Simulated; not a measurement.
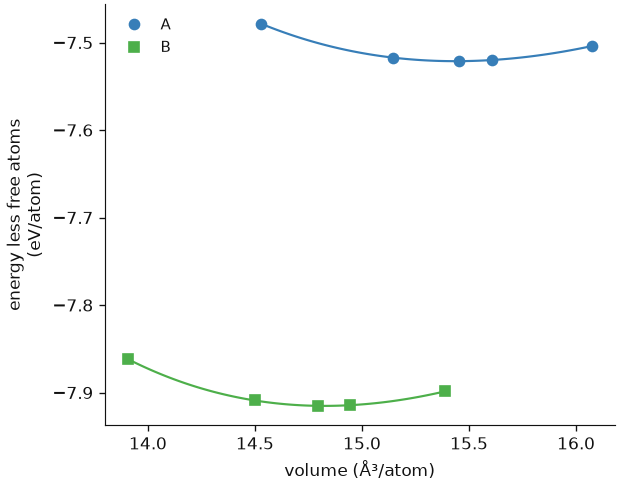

The figure compares two calculations of the energy less free atoms against volume, each curve from its own zero. The first is for TiPt₃, space group Pm-3m (No. 221).

The cell holds 4 atoms.

Method: periodic Kohn-Sham DFT of a crystal at fixed atoms, scaled to the stated factor times the given cell; pressure positive in compression, energy less spherical unpolarised free atoms. Level: PBEsol.

- method: all-electron LAPW
- relativity: scalar
- k mesh: 9×9×9
- occupations: Fermi–Dirac
- smearing width: 0.05 eV
- basis error target: 0.5 (meV/atom)
- nucleus: Gaussian

In the second, Ti is replaced by Sc on all its sites, which gives ScPt₃ in the same structure. The second calculation uses smearing width 0.03 eV.

Which of A and B is the second calculation, and what did the change do?

Answer. A. The equilibrium volume rises from 14.82 to 15.44 Å³/atom (+4.2 %) and the bulk modulus falls from 267 to 228 GPa (−15 %).

For both, limits of the calculation: no spin-orbit coupling on heavy atoms.

V0 and the bulk modulus come from third-order Birch–Murnaghan fits.

Run times: 10 timed runs behind this (inputs of 4 atoms) needed 52 s to 2.9 min of wall time each (median 95 s), on one thread of Arm Neoverse V1 or Intel Xeon 6975P-C (Granite Rapids). The hosts were shared, so the times are rough. The program was a development build.
